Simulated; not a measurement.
Input file:

```
crystal:
  lattice:
    - [0.0, 2.82891, 2.82891]
    - [2.82891, 0.0, 2.82891]
    - [2.82891, 2.82891, 0.0]
  atoms:
    - { symbol: Ge, position: [0.75, 0.75, 0.75] }
    - { symbol: Ge, position: [0.5, 0.5, 0.5] }
hamiltonian:
  xc: hse06
  pseudopotentials: { kind: paw }
kpoints:
  mp_grid: { grid: [6, 6, 6] }
  band_path:
    path:
      - [[0.0, 0.0, 0.0], [0.5, 0.0, 0.5], [0.5, 0.25, 0.75], [0.375, 0.375, 0.75], [0.0, 0.0, 0.0], [0.5, 0.5, 0.5], [0.625, 0.25, 0.625], [0.5, 0.25, 0.75], [0.5, 0.5, 0.5], [0.375, 0.375, 0.75]]
      - [[0.625, 0.25, 0.625], [0.5, 0.0, 0.5]]
    npoints: 4
scf:
  occupations: { method: fermi_dirac, width: 0.05 }
  n_extra_bands: 6
output:
  forces: true
  stress: true
  eigenvalues: true
  fatbands: false
  write_density: true
  write_potential: true
  elf: true
  volumetric_format: npy
```

Below, planes, directions and counts refer to the conventional cell (a = 5.66 Å, b = 5.66 Å, c = 5.66 Å, α = 90.00°, β = 90.00°, γ = 90.00°).

Space group Fd-3m.

These are results of an electronic-structure code, Kohn-Sham DFT of a periodic cell, HSE06, built-in PAW, not measurements.

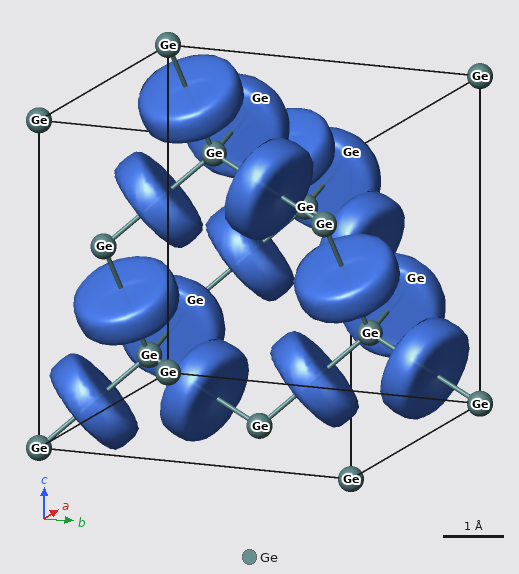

Ge. Isosurface of the ELF at 0.55 (blue), seen at an oblique angle. Only the valence region is drawn (cores and ρ < 0.01 e/Å³ removed). Sticks mark near contacts.

Core electrons are frozen (PAW), and the valence fields are smoothed inside the atomic spheres.

**Identify the bonds, lone pairs and shells in this picture.**

At this value the surface marks out 16 regions between bonded Ge–Ge atoms (shared pairs), counted in one cell of 8 atoms. Any copies at cell faces, edges or corners count once.

Values along some short contacts:
Ge–Ge (2.45 Å): the ELF peaks at about 0.80 between the atoms, as expected for a shared electron pair.

A run of the HSE06 band structure behind this (2 atoms in its input) took 56 s of wall time on one NVIDIA H100 GPU, with 2 threads of AMD EPYC 7R13 (Zen 3). The host was shared, so the time is rough. The program was a development build.
